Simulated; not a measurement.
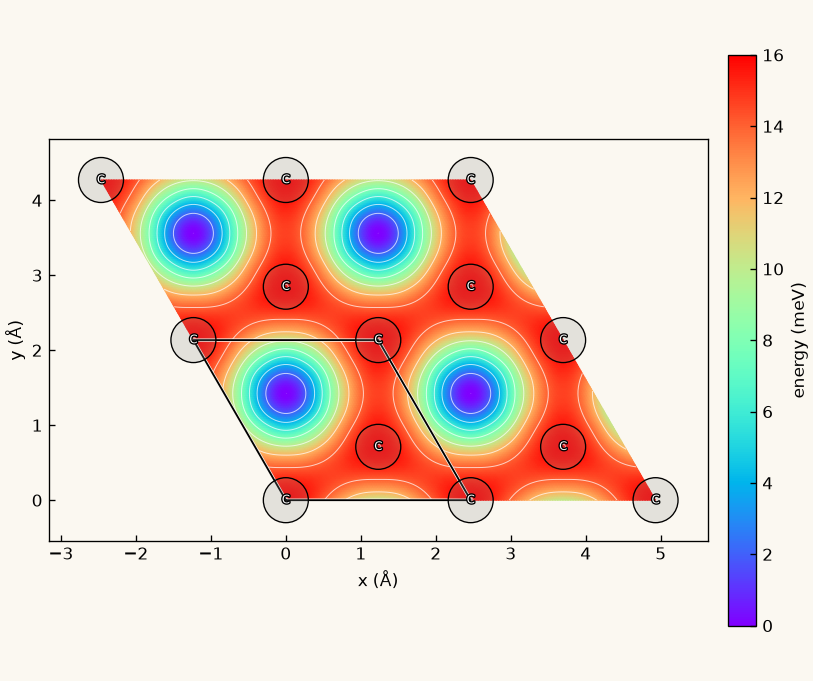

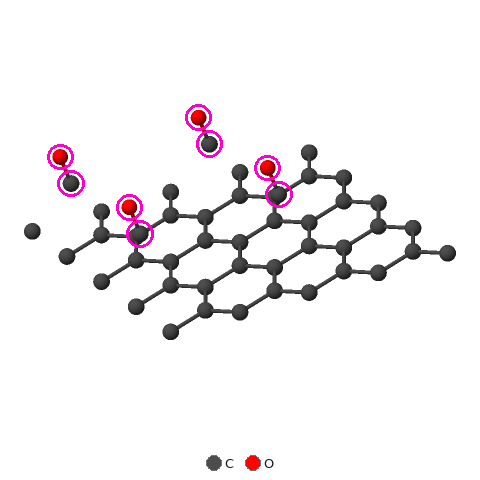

Energy landscape of CO on a two-dimensional sheet of C (8 atoms of substrate and one adsorbate in a 2 × 2 cell). CO is moved over the surface cell; relaxed at each place: the height of the adsorbate's atoms; substrate rigid; the origin of the map has the adsorbate above C1. Places are given modulo a cell vector. The map is drawn in real space over the plane of the surface. Grid: 6 × 6 points; 7 points were computed and 29 follow by symmetry. Places are given in fractions of the 1 × 1 surface cell. All energies are given in meV relative to the lowest grid point. All numbers below come from an electronic-structure code, DFT PBE+D3(BJ), scalar-relativistic, plane waves, PAW. Settings: cutoff 420 eV, k-mesh 6×6×1, gaussian smearing 0.1 eV, no spin polarisation.

In the figure: a smooth colour map with a few white contour lines, labelled circles for the atoms of the top layer, the outline of one cell of the 2 × 2 shown. Between grid points the surface is interpolated. The second picture is the structure at the lowest point; rings mark the moved atoms.

### Summarise what can be read from the map.

The lowest grid point is at a sixfold hollow, (2/6, 4/6) of the cell vectors. No other kind of well shows on this grid. The highest grid point, the top site over a surface C atom, (0/6, 0/6) of the cell vectors, lies 16.0 meV above the lowest. On the interpolated surface the easiest way out of the lowest well to its copy in the next cell or period passes a barrier of about 15 meV.

Each point was launched as `dft run input.yaml --threads 1 --pin off --max-ram 3072MiB --backend cpu --events-out ev --progress --plain --runs-dir out`. The whole map (7 points run) took 16 min on 1 thread of Arm Neoverse V1 (shared host).

PAW datasets: the set soft_1.
